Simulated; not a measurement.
**Run report: Hf, field-gradient calculation**

The run: field-gradient calculation of Hf (R-3m, 1 atom in the cell). Method and program: DFT, PBE, PAW with the program's default frozen-core files, scalar-relativistic, no spin polarisation.

The structure derives from an entry of the Crystallography Open Database. It belongs to a series of runs on one base structure; here: equal xy, yz and zx shear strains of +1 %, PAW files. Figures and captions count atoms from 1; the log counts them from 0 in places.

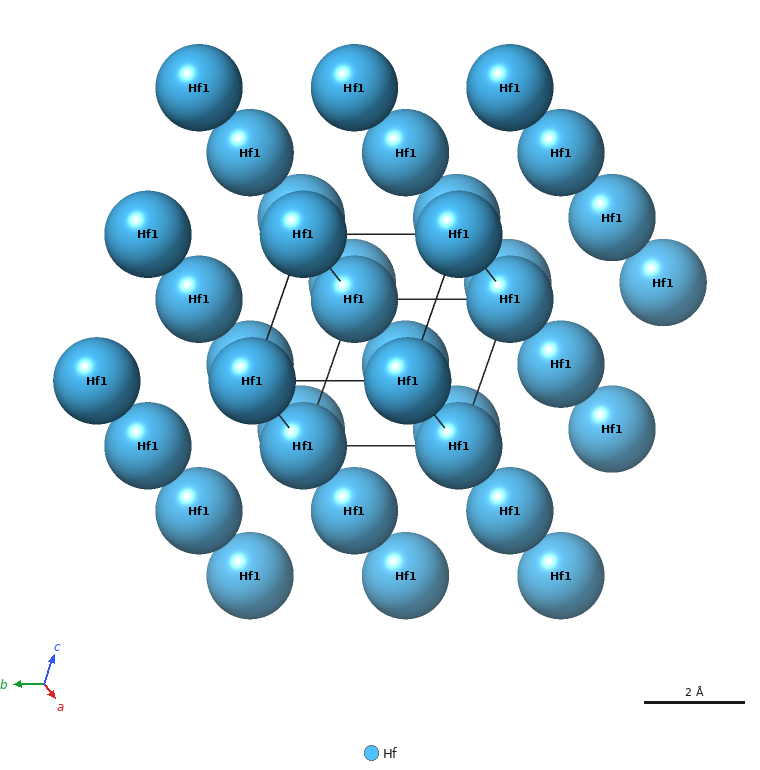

The input geometry (spheres-only view of the cell of the calculation, repeated 3 × 2 × 2, seen at an oblique angle; atoms are numbered from 1 in the order of the input).

## The input
```yaml
crystal:
  lattice:
    - [-1.78695, 1.805, 1.805]
    - [1.805, -1.78695, 1.805]
    - [1.805, 1.805, -1.78695]
  atoms:
    - { symbol: Hf, position: [0.0, 0.0, 0.0] }
kpoints:
  mp_grid: { grid: [14, 14, 14] }
scf:
  occupations: { method: fermi_dirac, width: 0.05 }
hamiltonian:
  xc: pbe
  pseudopotentials: { kind: paw }
output:
  forces: true
  stress: true
  eigenvalues: true
  efg: { contact_densities: true }
  write_density: true
  write_potential: true
  elf: true
  volumetric_format: npy
```

Hardware: 1 thread of Arm Neoverse V1, 24 GiB of memory available, shared host.

Run as:
```bash
dft run input.yaml --threads 1 --pin off --max-ram 3072MiB --backend cpu --events-out ev --progress --plain --runs-dir out
```

## What the program printed
```
Hf: output.efg is read without spin–orbit coupling, which moves field gradients at and beside such atoms by some per cent and up to a factor of two; PAW files take it under magnetization.noncollinear and magnetization.spin_orbit
Engine: dft, aarch64-unknown-linux-gnu
Pseudopotentials: kind: paw
Pseudopotential: Hf, paw, valence charge 26, recommended cutoff 420 eV (normal), Hf.paw
Functional definition: PBE
  parameter kappa = 0.804
  parameter beta = 0.06672455060314922
  exchange = pbe_x(kappa = kappa, mu = beta*pi^2/3)
  correlation = pbe_c(beta = beta)
Crystal: 1 atoms, lattice volume = 23.521 Å³
Basis set: ecut = 420 eV, 459 PW (Γ), exchange–correlation on 48×48×48 points (8 copies of the dense FFT grid, shifted against one another)
Bands: 17, of which v1, the nominal top of the filled ones, is band 13 counted from 1 (12 counted from 0)
Symmetry: 12 space group operations
Space group: R-3m (ITA 166), of the structure as read, at distance tolerance 2.9e-5 Å
k-points: 288 of 2744
Non-local potential: Hf, projectors of the file, l = 0: 3, l = 1: 2, l = 2: 2, l = 3: 3
PAW form: soft (Blöchl's): semilocal exchange-correlation on the pseudo side does not see the compensation charge
PAW one-centre angular grid: Hf, 590 points (default); XC on 64 Gauss nodes
Initial density: superposition of atomic densities (neutral atoms: chi_scale 0, normalization atom), corrected by the library's trained network
Initial wavefunctions: pseudopotential atomic-orbital guess
Functional: x = pbe(κ = 0.804, μ = 0.2195149727645171), c = pbe(β = 0.06672455060314922)
SCF iter   1: F=—  HF=-15721.169683 eV  |F-HF|=—  |Δ(HF+E_count)|=         —  Δρ=2.22e-3  dr2=5.53e-4  ethr=1.77e-3  ⟨swp⟩=5.0  Hψ=20742  notcnv=0
preconditioner: auto → Kerker (q_TF=auto, 2.774 Å⁻¹)  [metal: Δε(μ)=0.006 eV  Ē_g=18.378 eV  σ=0.050 eV  W_gap=0.03  n_scr=12 (ndim 8)  ℏωp=37.5 eV  f_vac=0.000  D(μ)=2.22/eV (n_scr^D=18)]
SCF iter   2: F=—  HF=-15721.169623 eV  |F-HF|=—  |Δ(HF+E_count)|=   6.04e-5  Δρ=1.34e-3  dr2=2.27e-4  ethr=2.13e-6  ⟨swp⟩=2.6  Hψ=10648  notcnv=0
SCF iter   3: F=—  HF=-15721.169644 eV  |F-HF|=—  |Δ(HF+E_count)|=   2.11e-5  Δρ=2.02e-4  dr2=6.86e-6  ethr=8.75e-7  ⟨swp⟩=1.8  Hψ=5371  notcnv=0
SCF iter   4: F=—  HF=-15721.169644 eV  |F-HF|=—  |Δ(HF+E_count)|=   1.02e-7  Δρ=1.20e-4  dr2=2.14e-6  ethr=2.64e-8  ⟨swp⟩=2.0  Hψ=8448  notcnv=0
SCF iter   5: F=—  HF=-15721.169642 eV  |F-HF|=—  |Δ(HF+E_count)|=   1.49e-6  Δρ=3.43e-5  dr2=1.28e-7  ethr=8.23e-9  ⟨swp⟩=2.1  Hψ=8464  notcnv=0
SCF iter   6: F=-15721.169642 eV  HF=-15721.169642 eV  |F-HF|=8.66e-9  |Δ(HF+E_count)|=   7.26e-8  Δρ=8.08e-6  dr2=1.56e-8  ethr=3.85e-10  ⟨swp⟩=8.8  Hψ=32717  notcnv=0
SCF 1 converged in 6 iterations: F = -15721.169642 eV  dr2 = 1.56e-8
  greatest PAW one-centre occupation: 0.998 electrons in one spin orbital (limit 2), on the Hf atom at site 0 (counted from 0), in its partial waves of l = 0
```

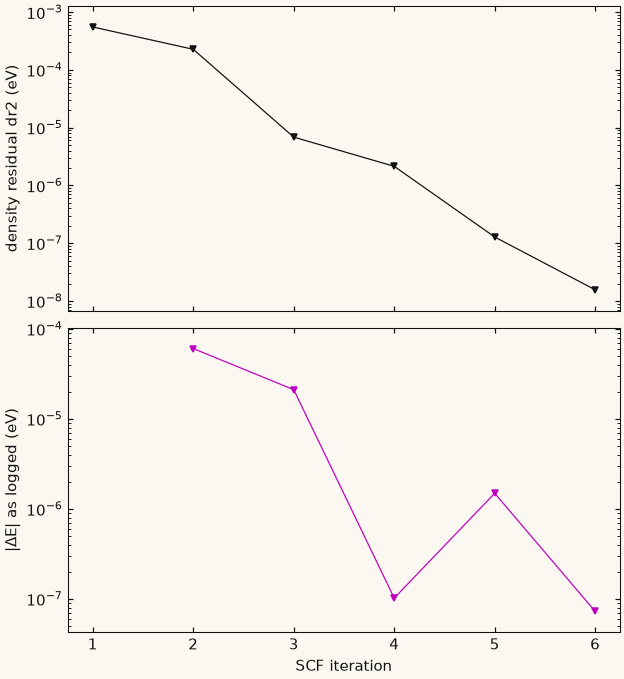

Convergence of the self-consistent field: density residual dr2 and size of the energy change against the SCF iteration. The residual falls at every step.

```
SCF converged after 6 iterations
Free energy (F): -15721.169642 eV
Harris-Foulkes:  -15721.169642 eV  (|F-HF|=8.66e-9)
Internal energy: -15721.151799 eV  (E = F + TS)
E sigma→0 (E₀):  -15721.160721 eV
Entropy (-TS):   -0.017843 eV (-17.843 meV/atom)
Fermi energy:    18.495409 eV
--- Per-component energies (eV) ---
  E_band       = 6.328923
  E_kinetic    = 422.654976
  E_local      = -5202.495231  (includes V_loc(G=0)·N_el)
  E_nonlocal   = -1244.664046
  E_hartree    = 2436.415990
  E_xc         = -299.361993
  E_vxc        = -265.227839  (∫ρ·V_xc dr)
  E_paw        = -6927.232617  (= ΣΔE_a)
  E_vpaw       = 1423.240252  (= ΣTr[D̂ρ^β])
  E_aug_tail   = -0.000001  (compensation charges beyond the density's cutoff)
  E_ewald      = -4906.468877
  E_smearing   = -0.017843  (= −TS)
  E_closure    = -0.000000  (closes the sum)
  Σ components = -15721.169642   (vs F -15721.169642, Δ=0.00e0)
--- Forces (eV/Å), atoms counted from 1 ---
  atom   1  Hf    -0.00000000     0.00000000     0.00000000
  max |Σ_I F_I| component: 1.31e-31 eV/Å
--- Stress (GPa, compression-positive) ---
       -4.894371      -0.493559      -0.493559
       -0.493559      -4.894371      -0.493559
       -0.493559      -0.493559      -4.894371
  P = ⅓ Tr σ = -4.8944 GPa (-48.944 kbar)
--- PAW observables at the nuclei: V_zz in 10²¹ V/m², potentials from the cell's mean, atoms counted from 1 ---
  atom   1  Hf V_zz =    -1.995843   η = 0.0000   by run symmetry: allowed
            electrostatic potential = -14182.285430 V   contact ρ = 7528664.794154 e/Å³
--- Band table (eV; the first three rows and the last of 288) ---
  k-point 0: bands = ["-43.1849", "-11.5101", "-11.4912", "-11.4912", "6.8442", "6.8474", "6.8474", "6.9076", "6.9091", "6.9091", "6.9341", "11.6333", "19.9082", "19.9082", "20.1177", "22.6264", "22.6264"]
  k-point 1: bands = ["-43.1823", "-11.5411", "-11.5068", "-11.4914", "6.8455", "6.8492", "6.8497", "6.9058", "6.9081", "6.9084", "6.9312", "11.8089", "19.7899", "19.8922", "20.2487", "22.4513", "22.6300"]
  k-point 2: bands = ["-43.1751", "-11.6381", "-11.5392", "-11.4919", "6.8484", "6.8549", "6.8561", "6.9005", "6.9048", "6.9066", "6.9246", "12.3139", "19.4794", "19.6772", "20.7384", "22.1779", "22.6564"]
  k-point 287: bands = ["-43.0896", "-12.0000", "-12.0000", "-11.9626", "6.8303", "6.8735", "6.8735", "6.8735", "6.9147", "6.9161", "6.9161", "16.1312", "16.1312", "24.7338", "24.9868", "24.9868", "25.2806"]
```

## File rho_z.tsv
```
# z_ang	rho[e/angstrom^3]
# format = dft-planar-average/11
# lattice	-1.786950000	1.805000000	1.805000000
# lattice	1.805000000	-1.786950000	1.805000000
# lattice	1.805000000	1.805000000	-1.786950000
# sites	1
# site	72	0.000000000	0.000000000	0.000000000
0.000000	2.971660e0
0.129832	2.836547e0
0.259664	2.469173e0
0.389496	1.966386e0
0.519328	1.442926e0
0.649159	9.896753e-1
0.778991	6.514100e-1
0.908823	4.293439e-1
1.038655	2.990296e-1
1.168487	2.295962e-1
1.298319	1.956242e-1
1.428151	1.807715e-1
1.557983	1.766536e-1
1.687815	1.807715e-1
1.817646	1.956242e-1
1.947478	2.295962e-1
2.077310	2.990296e-1
2.207142	4.293439e-1
2.336974	6.514100e-1
2.466806	9.896753e-1
2.596638	1.442926e0
2.726470	1.966386e0
2.856302	2.469173e0
2.986133	2.836547e0
```

## File v_z.tsv
```
# z_ang	v_es[eV]	v_tot[eV]
# format = dft-planar-average/11
# xc	pbe
# density_cutoff_ev	1680
# datasets	Hf=:simpson_from_first_knot:soft
# lattice	-1.786950000	1.805000000	1.805000000
# lattice	1.805000000	-1.786950000	1.805000000
# lattice	1.805000000	1.805000000	-1.786950000
# sites	1
# site	72	0.000000000	0.000000000	0.000000000
0.000000	5.635921e0	-8.616659e0
0.129832	5.776420e0	-8.331225e0
0.259664	6.217806e0	-7.484644e0
0.389496	7.007917e0	-6.097623e0
0.519328	8.196098e0	-4.215330e0
0.649159	9.778886e0	-1.937434e0
0.778991	1.164740e1	5.866298e-1
0.908823	1.358451e1	3.130516e0
1.038655	1.535230e1	5.419642e0
1.168487	1.675425e1	7.215498e0
1.298319	1.771458e1	8.416378e0
1.428151	1.827272e1	9.067439e0
1.557983	1.845558e1	9.264103e0
1.687815	1.827272e1	9.067439e0
1.817646	1.771458e1	8.416378e0
1.947478	1.675425e1	7.215498e0
2.077310	1.535230e1	5.419642e0
2.207142	1.358451e1	3.130516e0
2.336974	1.164740e1	5.866298e-1
2.466806	9.778886e0	-1.937434e0
2.596638	8.196098e0	-4.215330e0
2.726470	7.007917e0	-6.097623e0
2.856302	6.217806e0	-7.484644e0
2.986133	5.776420e0	-8.331225e0
```

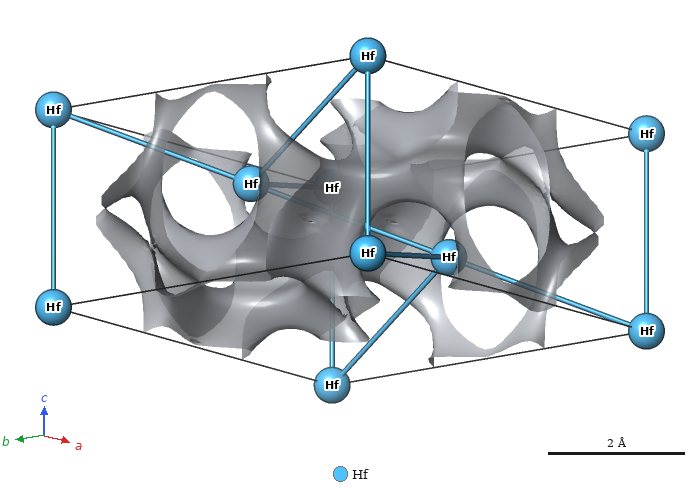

Isosurface of the ELF at 0.45 (grey), seen at an oblique angle. Only the valence region is drawn (cores and ρ < 0.01 e/Å³ removed). Sticks mark near contacts. The outline is the cell set on symmetry axes. The ELF exceeds this value in one network that runs through the whole crystal, counted in one cell of 3 atoms.  Values along some short contacts: Hf–Hf (3.12 Å): the ELF is about 0.20 at the midpoint; no localised pair between them. Hf–Hf (3.16 Å): the ELF is about 0.25 at the midpoint; no shared electron pair. The fields are those of the smooth PAW valence density.

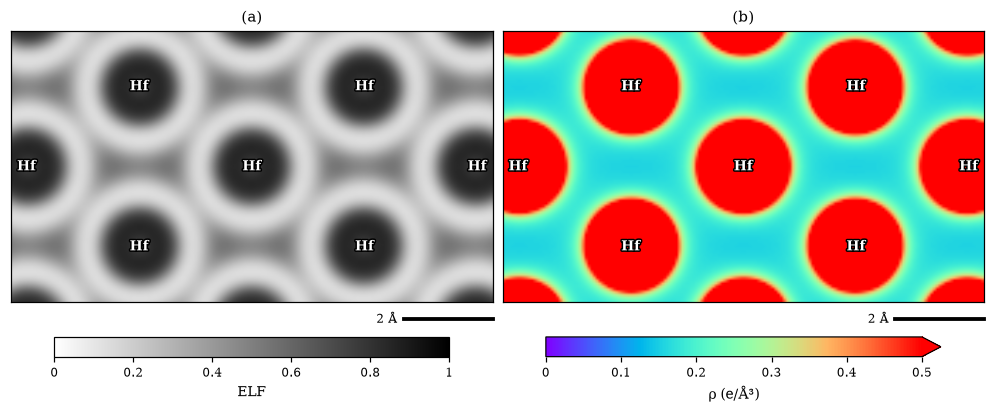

(a) ELF; (b) valence charge density (pseudo) on the (101) plane of the conventional cell. Hf–Hf (3.12 Å): ρ at the midpoint is about 0.19 e/Å³; the ELF is about 0.20 at the midpoint (no shared electron pair). Away from the nuclei the density in this plane falls to 0.16 e/Å³ at its lowest. The ELF has a maximum of about 0.55 in the space between the atoms. The strong features right at Hf lie inside the PAW spheres (semicore, d or f shells) and say nothing about bonding.

## Key numbers

| quantity | value |
| --- | --- |
| outcome | converged |
| space group (tolerance 0.01 Å) | R-3m (166) |
| electrons treated | 26 |
| free energy | −15721.1696 eV |
| Fermi energy | 18.495 eV |
| pressure | −4.89 GPa |
| field gradient V_zz (10²¹ V/m²) | Hf −2.00 |
| largest force (length of the vector) | under 0.001 eV/Å |
| wall time | 10 s |
| peak memory | 0.44 GiB |

## Remarks

Warnings of the run: the field gradients leave out spin–orbit coupling. Spin–orbit coupling is left out, which matters for Hf.
